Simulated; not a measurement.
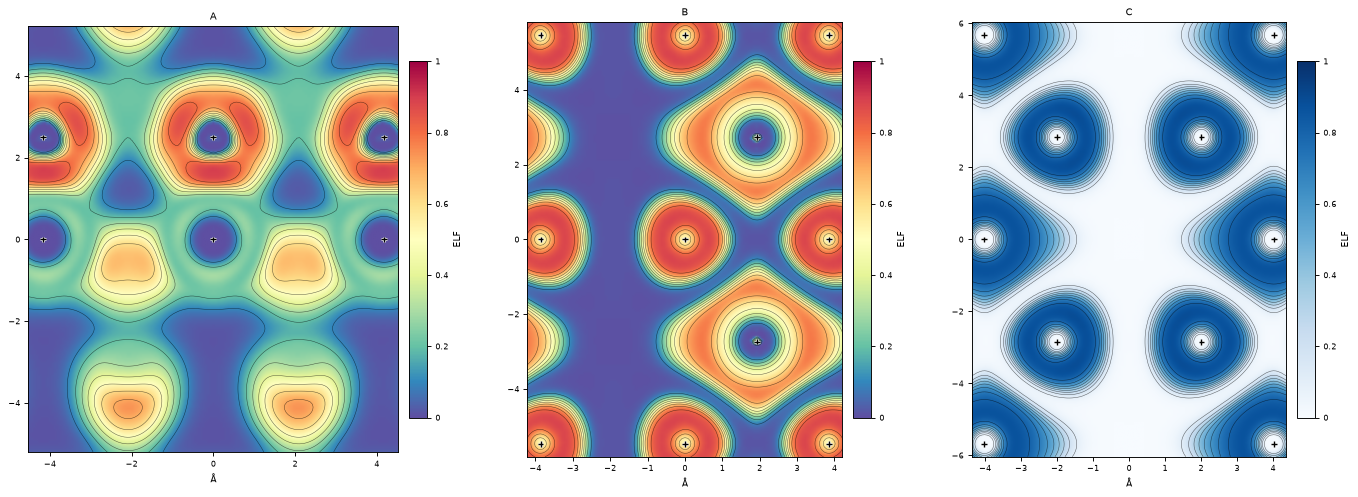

The electron localisation function of 3 systems, each on a plane through atoms (crosses mark nuclei in the plane).

All numbers below come from DFT, PBE, plane waves, PAW.

System 1: K2Te, the (011) plane of the conventional cell. Space group Fm-3m; started from the measured structure prototype, which need not be the ambient phase; changed on purpose from its base cell (hydrostatic strain -5.6%); computed pressure about 4 GPa in this cell.

```
CELL_PARAMETERS angstrom
7.72356 0.00000 0.00000
0.00000 7.72356 0.00000
0.00000 0.00000 7.72356
ATOMIC_POSITIONS crystal
K 0.25000 0.25000 0.25000
K 0.75000 0.75000 0.25000
K 0.75000 0.25000 0.75000
K 0.25000 0.75000 0.75000
K 0.75000 0.25000 0.25000
K 0.25000 0.75000 0.25000
K 0.25000 0.25000 0.75000
K 0.75000 0.75000 0.75000
Te 0.00000 0.00000 0.00000
Te 0.50000 0.50000 0.00000
Te 0.50000 0.00000 0.50000
Te 0.00000 0.50000 0.50000
```

System 2: Rb2S, the (101) plane of the conventional cell. Space group Fm-3m; started from the antifluorite prototype, which need not be the ambient phase; changed on purpose from its base cell (hydrostatic strain +3.5%).

```
S Rb
1.0
     8.04087    0.00000    0.00000
     0.00000    8.04087    0.00000
     0.00000    0.00000    8.04087
S Rb
4 8
Cartesian
  0.0000 0.0000 0.0000
  4.0204 4.0204 0.0000
  4.0204 0.0000 4.0204
  0.0000 4.0204 4.0204
  2.0102 2.0102 2.0102
  6.0307 6.0307 2.0102
  6.0307 2.0102 6.0307
  2.0102 6.0307 6.0307
  6.0307 2.0102 2.0102
  2.0102 6.0307 2.0102
  2.0102 2.0102 6.0307
  6.0307 6.0307 6.0307
```

System 3: InP, the (100) plane of the conventional cell. Space group R3m; started from the zincblende prototype, which need not be the ambient phase; changed on purpose from its base cell (shear 111 strain -5.0%); computed pressure about 5 GPa in this cell.

```
CELL_PARAMETERS angstrom
2.95379 0.00000 -2.95379
-2.95379 2.95379 0.00000
5.61515 5.61515 5.61515
ATOMIC_POSITIONS crystal
In 0.66667 0.33333 0.32994
In 0.33333 0.66667 0.66327
In 0.00000 0.00000 0.99661
P 0.00000 0.00000 0.25339
P 0.66667 0.33333 0.58673
P 0.33333 0.66667 0.92006
```

Which map belongs to which system?

Panel A is system 3, InP: the plane holds In and P. In–P (2.50 Å): the ELF peaks at about 0.90 in the valence shell of P, 0.8 Å from its nucleus, and is about 0.55 at the midpoint. Panel B is system 1, K2Te: the plane holds K and Te. K–Te (3.34 Å): the ELF peaks at about 0.75 in the valence shell of Te, 1.3 Å from its nucleus, and drops to about 0.05 between the two atoms; no shared electron pair shows on this line. Panel C is system 2, Rb2S: the plane holds S and Rb. Rb–S (3.48 Å): the ELF is about 0.10 at the midpoint: a largely ionic contact.

Time and hardware: 3 timed runs behind this (PBE single point; inputs of 2 to 3 atoms) took 2 to 3.2 s of wall time each, on 4 threads of Arm Neoverse N1. Launch command: `dft run input.yaml --threads 4 --pin off --max-ram 3686MiB --backend cpu --events-out ev --progress --plain --runs-dir out`. The hosts were shared, so the times are rough. The program was a development build.
